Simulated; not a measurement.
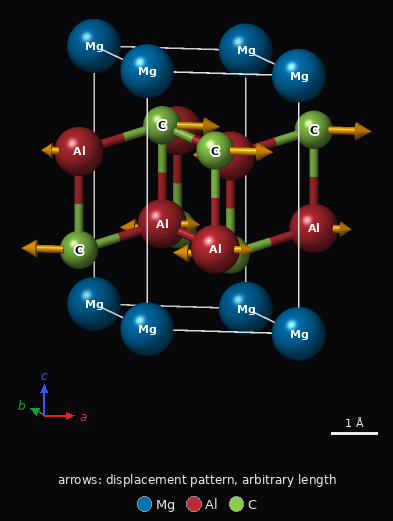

One vibrational mode of solid MgAl2C2 at the zone centre. The orange arrows give the relative displacements of the atoms. The picture is a ball-and-stick view of the cell of the calculation, seen slightly off an axis. Only the shorter bonds are drawn.

Computed with DFT LDA, scalar-relativistic, plane waves, PAW.

Input
```yaml
crystal:
  lattice:
    - [3.3470274287, 0.0, 0.0]
    - [-1.6735137144, 2.8986107804, 0.0]
    - [0.0, 0.0, 5.705121392]
  atoms:
    - { symbol: Mg, position: [0.0, 0.0, 0.0] }
    - { symbol: Al, position: [0.3333333333, 0.6666666667, 0.3495036925] }
    - { symbol: Al, position: [0.6666666667, 0.3333333333, 0.6504963075] }
    - { symbol: C, position: [0.3333333333, 0.6666666667, 0.7310792029] }
    - { symbol: C, position: [0.6666666667, 0.3333333333, 0.2689207971] }
basis:
  ecutwfc: 420
kpoints:
  mp_grid: { grid: [12, 12, 6] }
hamiltonian:
  xc: lda
scf:
  occupations: { method: fixed }
output:
  eigenvalues: true
phonons:
  method: dfpt
  dielectric: true
  rigid_motions: translations
  eigenvectors: true
```

Launched with:
```bash
dft run input.yaml --threads 1 --pin off --max-ram 3072MiB --backend cpu --events-out ev --progress --plain --runs-dir out
```

Frequencies are those without the non-analytic (LO–TO) term.

Question: What mode is this, and where does it lie in the spectrum?

Answer: This is the E_g mode (doubly degenerate; one member of the set is drawn) at 659 cm⁻¹, optical level 7 of 8, counted from below, Raman-active by symmetry. The Mg atoms stay at rest; atoms of one kind move against one another, with no net shift of any sublattice; it stretches short Al–C bonds (1.99 Å); the kinetic energy is shared as C 70 %, Al 30 %.

A run of the LDA phonon calculation behind this took 4.3 min of wall time on one thread of Arm Neoverse V2, with a peak memory of 1.4 GiB. The host was shared with other jobs. The program was a development build.
